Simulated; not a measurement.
**Energy of SnO2 along a shift of atoms along one path**

System: SnO2 (Pmn2₁, 6 atoms in the cell).
Method: DFT PBE, scalar-relativistic, plane waves, PAW, PAW set soft_1, no spin polarisation.

The 7 runs differ only in the geometry, by a shift of atoms along one path in a fixed cell. The shift s is measured from run 4: O4 moves along the Cartesian direction (−0.71, −0.71, 0.00), and O3, O5 and O6 with it in fixed proportion. The structure derives from a Materials Project entry.

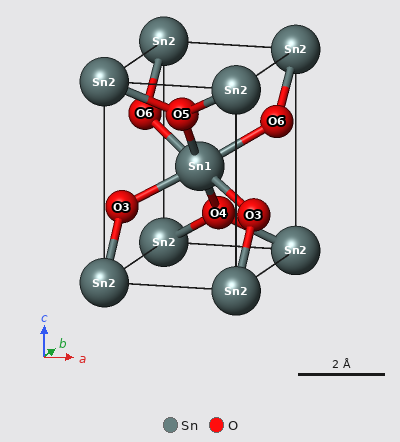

Figure 1. The structure of run 4 (ball-and-stick view of the cell of the calculation, set on other vectors, seen slightly off an axis; atoms are numbered from 1 in the order of the input). An atom can appear more than once, as a periodic image.

### Input of run 4
```yaml
crystal:
  lattice:
    - [4.8277932898, 0.0, 0.0]
    - [0.0, 4.8278069739, 0.0]
    - [0.0, 0.0, 3.2379014683]
  atoms:
    - { symbol: Sn, position: [0.4980296051, 0.4974609832, 0.5] }
    - { symbol: Sn, position: [0.0019737014, -0.002541586, 0.0] }
    - { symbol: O, position: [0.2987010651, 0.3160597628, 0.0] }
    - { symbol: O, position: [0.8144315511, 0.2027888638, 0.5] }
    - { symbol: O, position: [0.2012866683, 0.8160495332, 0.5] }
    - { symbol: O, position: [0.6855561823, 0.7027990934, 0.0] }
basis:
  ecutwfc: 520.0
kpoints:
  mp_grid: { grid: [6, 6, 8] }
hamiltonian:
  xc: pbe
  pseudopotentials: { kind: paw, paw: { folder: soft_1 } }
scf:
  occupations: { method: gaussian, width: 0.05 }
output:
  forces: true
  stress: true
  eigenvalues: true
```

Command:
```bash
dft run input.yaml --threads 2 --pin off --max-ram 4096MiB --backend cpu --events-out ev --progress --plain --runs-dir out
```

Lattice vectors (Å) and fractional positions of run 4:
```
   4.827793    0.000000    0.000000
   0.000000    4.827807    0.000000
   0.000000    0.000000    3.237901
Sn  0.498030  0.497461  0.500000
Sn  0.001974 -0.002542  0.000000
O   0.298701  0.316060  0.000000
O   0.814432  0.202789  0.500000
O   0.201287  0.816050  0.500000
O   0.685556  0.702799  0.000000
```

Run 2 differs from it as follows:
```diff
-    - { symbol: O, position: [0.2987010651, 0.3160597628, 0.0] }
-    - { symbol: O, position: [0.8144315511, 0.2027888638, 0.5] }
-    - { symbol: O, position: [0.2012866683, 0.8160495332, 0.5] }
-    - { symbol: O, position: [0.6855561823, 0.7027990934, 0.0] }
+    - { symbol: O, position: [0.3233088317, 0.2914550783, 0.0] }
+    - { symbol: O, position: [0.8390393177, 0.2273935483, 0.5] }
+    - { symbol: O, position: [0.1766789017, 0.7914448487, 0.5] }
+    - { symbol: O, position: [0.6609484157, 0.7274037779, 0.0] }
```

### Results, with one run withheld

```csv
run,shift s of O4 (Å),"free energy per atom, from the lowest run given (meV)",pressure (GPa),gap on the mesh (eV),force along the path (eV/Å)
1,−0.2520,21.71,−2.29,1.05,1.237
2,−0.1680,?,?,?,?
3,−0.0840,2.18,−0.29,0.77,0.293
4,0.0000,0.00,−0.04,0.69,0.027
5,0.0840,1.43,−0.33,0.77,−0.241
6,0.1680,7.26,−1.15,0.91,−0.618
7,0.2520,19.70,−2.40,1.04,−1.200
```

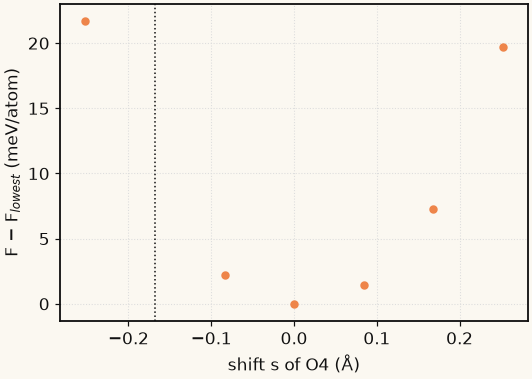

Figure 2. Free energy per atom of the runs given; the dotted line marks run 2.

What should run 2 give?

A cubic polynomial in the coordinate, fitted to the 6 runs given, misses them by at most 0.51 meV per atom. With x = s − 0.0280, it reads F = −0.4255 + 9.955 x + 337.03 x² + 71.033 x³ (meV per atom). At run 2 it gives 10.04 meV per atom, and the run itself gives 8.69. The slope of the fit gives a force −dF/ds of 0.684 eV/Å along the path (summed over the atoms that move), and the printed forces give 0.664 eV/Å. The fit has its minimum at s = 0.0132 Å. The fit misses that run by 1.35 meV per atom. The gap on the mesh lies between 0.69 eV (run 4) and 1.05 eV (run 1); run 2 has 0.92 eV. These are gaps of this functional on this mesh, which can miss the band edges; they aren't the measured gap.

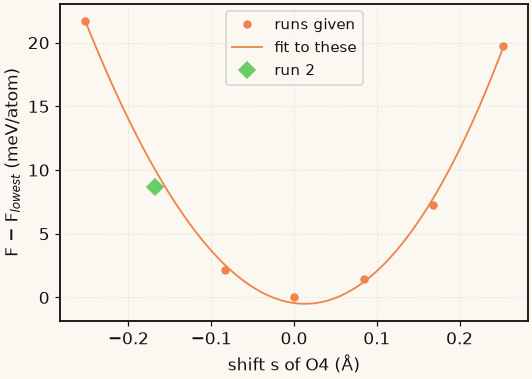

Figure 3. The fit and the withheld run.

### Output, shortened to warnings, some set-up lines, iterations and results (run 2)
```
Warning: the atoms were moved onto the symmetric positions of the space group found under crystal.symmetry.tolerance 1.0e-5 (fractional; no operation is sought that the atoms, as they stand in a round, miss by more than twice it, and no atom is moved by as much as it), and the run uses the moved positions. Before a round's move an operation carried an atom to 5.54e-5 Å from where it should land, …
Basis set: ecut = 520 eV, 1973 PW (Γ), exchange–correlation on 72×72×50 points (8 copies of the dense FFT grid, shifted against one another)
Symmetry: 4 space group operations
k-points: 80 of 288 (time reversal used)
Initial density: superposition of atomic densities (chi_scale 0.1, normalization cell, long waves kept (reshape's long-wave potential 0.01 eV rms))
[...]
SCF iter   1: F=—  HF=-14318.747068 eV  |F-HF|=—  |Δ(HF+E_count)|=         —  Δρ=7.35e-2  dr2=3.13e0  ethr=3.10e-3  ⟨swp⟩=6.1  Hψ=12384  notcnv=0  defer=1
SCF iter   2: F=—  HF=-14318.189410 eV  |F-HF|=—  |Δ(HF+E_count)|=   5.58e-1  Δρ=3.69e-2  dr2=7.91e-1  ethr=3.10e-3  ⟨swp⟩=3.0  Hψ=5612  notcnv=0  defer=148
SCF iter   3: F=—  HF=-14318.077189 eV  |F-HF|=—  |Δ(HF+E_count)|=   1.12e-1  Δρ=5.93e-3  dr2=2.24e-2  ethr=1.52e-3  ⟨swp⟩=2.8  Hψ=4567  notcnv=0  defer=148
SCF iter   4: F=—  HF=-14318.084723 eV  |F-HF|=—  |Δ(HF+E_count)|=   7.53e-3  Δρ=1.01e-3  dr2=5.48e-4  ethr=4.31e-5  ⟨swp⟩=2.5  Hψ=4357  notcnv=0  defer=71
SCF iter   5: F=—  HF=-14318.085721 eV  |F-HF|=—  |Δ(HF+E_count)|=   9.98e-4  Δρ=1.78e-4  dr2=3.16e-5  ethr=1.05e-6  ⟨swp⟩=2.1  Hψ=3790  notcnv=0  defer=71
SCF iter   6: F=—  HF=-14318.085823 eV  |F-HF|=—  |Δ(HF+E_count)|=   1.02e-4  Δρ=6.15e-5  dr2=2.59e-6  ethr=6.07e-8  ⟨swp⟩=2.0  Hψ=4482  notcnv=0  defer=71
SCF iter   7: F=—  HF=-14318.085824 eV  |F-HF|=—  |Δ(HF+E_count)|=   1.45e-6  Δρ=1.12e-5  dr2=1.12e-7  ethr=4.97e-9  ⟨swp⟩=2.7  Hψ=4488  notcnv=0  defer=71
SCF iter   8: F=-14318.085824 eV  HF=-14318.085824 eV  |F-HF|=4.02e-9  |Δ(HF+E_count)|=   1.03e-7  Δρ=2.22e-6  dr2=3.62e-9  ethr=1.92e-10  ⟨swp⟩=10.6  Hψ=11283  notcnv=0
SCF 1 converged in 8 iterations: F = -14318.085824 eV  dr2 = 3.62e-9
SCF converged after 8 iterations
Free energy (F): -14318.085824 eV
Harris-Foulkes:  -14318.085824 eV  (|F-HF|=4.02e-9)
Internal energy: -14318.085824 eV  (E = F + TS)
E sigma→0 (E₀):  -14318.085824 eV
Fermi energy:    9.078588 eV
--- Per-component energies (eV) ---
  E_band       = -151.689617
  E_kinetic    = 1012.315631
  E_local      = -3243.116153  (includes V_loc(G=0)·N_el)
  E_nonlocal   = 500.405268
  E_hartree    = 1466.931592
  E_xc         = -534.699911
  E_vxc        = -522.354587  (∫ρ·V_xc dr)
  E_paw        = -9399.037102  (= ΣΔE_a)
  E_vpaw       = -832.803920  (= ΣTr[D̂ρ^β])
  E_aug_tail   = 0.001005  (compensation charges beyond the density's cutoff)
  E_ewald      = -4120.886154
  E_smearing   = -0.000000  (= −TS)
  E_closure    = 0.000000  (closes the sum)
  Σ components = -14318.085824   (vs F -14318.085824, Δ=0.00e0)
--- Forces (eV/Å), atoms counted from 1 ---
  atom   1  Sn     0.27684645     0.28572176     0.00000000
  atom   2  Sn    -0.27684645     0.28572176     0.00000000
  atom   3  O      0.07806427     0.01373917     0.00000000
  atom   4  O     -0.23432039    -0.29946111     0.00000000
  atom   5  O     -0.07806427     0.01373917     0.00000000
  atom   6  O      0.23432039    -0.29946111     0.00000000
  max |Σ_I F_I| component: 3.65e-7 eV/Å
--- Stress (GPa, compression-positive) ---
       -0.151101       0.000000       0.000000
        0.000000      -2.099797       0.000000
        0.000000       0.000000      -0.951811
  P = ⅓ Tr σ = -1.0676 GPa (-10.676 kbar)
```

Warnings of the run: the structure was made exactly symmetric.

Run times: 7 timed runs behind this (PBE single point; inputs of 6 atoms) needed 23 to 29 s of wall time each (median 25 s), on 2 threads of Arm Neoverse N1. The hosts were shared, so the times are rough. The program was a development build.
